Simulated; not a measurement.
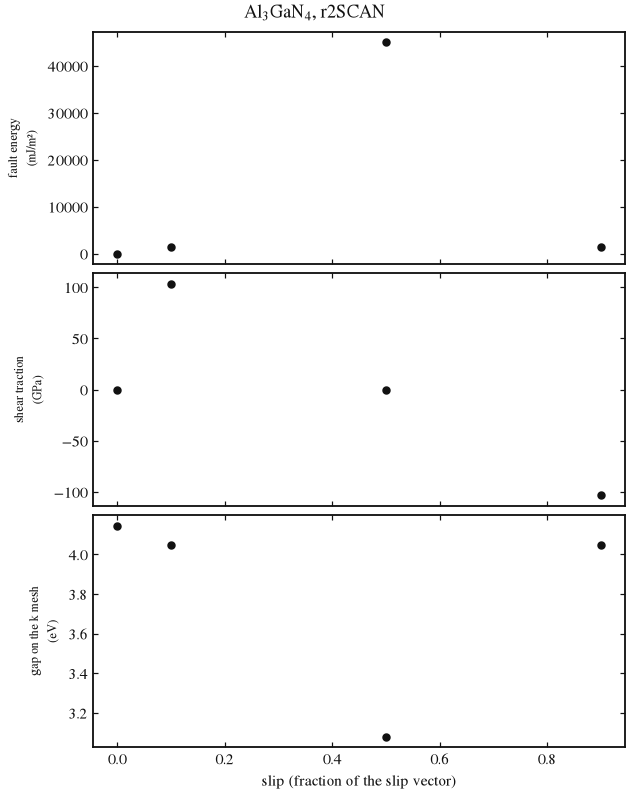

The figure shows the fault energy, shear traction and gap on the k mesh against slip for Al₃GaN₄, space group Pm (No. 6).

Starting cell:
```yaml
crystal:
  lattice:
    - [-5.03808, 0.00000, -0.00006]
    - [0.00000, -3.12495, 0.00000]
    - [-0.00658, 0.00000, 10.82079]
  atoms:
    - { symbol: Al, position: [0.49978, 0.50000, 0.70828] }
    - { symbol: Al, position: [0.49978, 0.50000, 0.20828] }
    - { symbol: Al, position: [0.99933, 0.50000, 0.04210] }
    - { symbol: Al, position: [0.99933, 0.50000, 0.54210] }
    - { symbol: Al, position: [0.99900, 0.00000, 0.79047] }
    - { symbol: Al, position: [0.99900, 0.00000, 0.29047] }
    - { symbol: Ga, position: [0.50051, 0.00000, 0.95775] }
    - { symbol: Ga, position: [0.50051, 0.00000, 0.45775] }
    - { symbol: N, position: [0.88929, 0.00000, 0.95781] }
    - { symbol: N, position: [0.88929, 0.00000, 0.45781] }
    - { symbol: N, position: [0.87732, 0.50000, 0.70822] }
    - { symbol: N, position: [0.87732, 0.50000, 0.20822] }
    - { symbol: N, position: [0.37459, 0.50000, 0.04499] }
    - { symbol: N, position: [0.37459, 0.50000, 0.54499] }
    - { symbol: N, position: [0.37659, 0.00000, 0.78758] }
    - { symbol: N, position: [0.37659, 0.00000, 0.28758] }
```

Computed with an electronic-structure code: rigid slide of a crystal across a plane by tilting cell vector c, one fault a cell, unrelaxed, by plane-wave density functional theory with PAW datasets, free energies less that of the undisturbed cell; scalar-relativistic. Level: r2SCAN, no spin polarisation.

```tsv
setting	value
wave cutoff	500 eV
k mesh	5×7×2
occupations	Gaussian
smearing width	0.05 eV
k shift	(0, 0, 0) (mesh steps)
start	relaxed
height of the cut	0 (fraction of cell vector c)
slip vector	(0, 1) (multiples of cell vectors a and b)
```

The points at slip 0.6, 0.7, 0.8 and 0.9 follow from computed ones by symmetry.

The points at slip 0.2, 0.3, 0.4, 0.6, 0.7 and 0.8 are left out of the plot. What values does the calculation give there?

```tsv
slip (fraction of the slip vector)	fault energy (mJ/m²)	shear traction (GPa)	gap on the k mesh (eV)
0.2	7258.4	282	3.869
0.3	19746.6	510	3.787
0.4	36514.1	486	3.347
0.6	36514.1	-486	3.347
0.7	19746.6	-510	3.787
0.8	7258.4	-282	3.869
```

Limits of the calculation: atoms far too close at some points of the scan; odd k mesh can miss points on the zone edge.

Time and hardware: 6 of the runs behind this (r2SCAN single point; inputs of 16 atoms) took 34 to 47 s of wall time each (median 40 s), on 2 threads of Arm Neoverse V1. Launch command: `dft run input.yaml --threads 2 --pin off --max-ram 5120MiB --backend cpu --events-out ev --progress --plain --runs-dir out`. The hosts were shared with other jobs. The program was a development build.
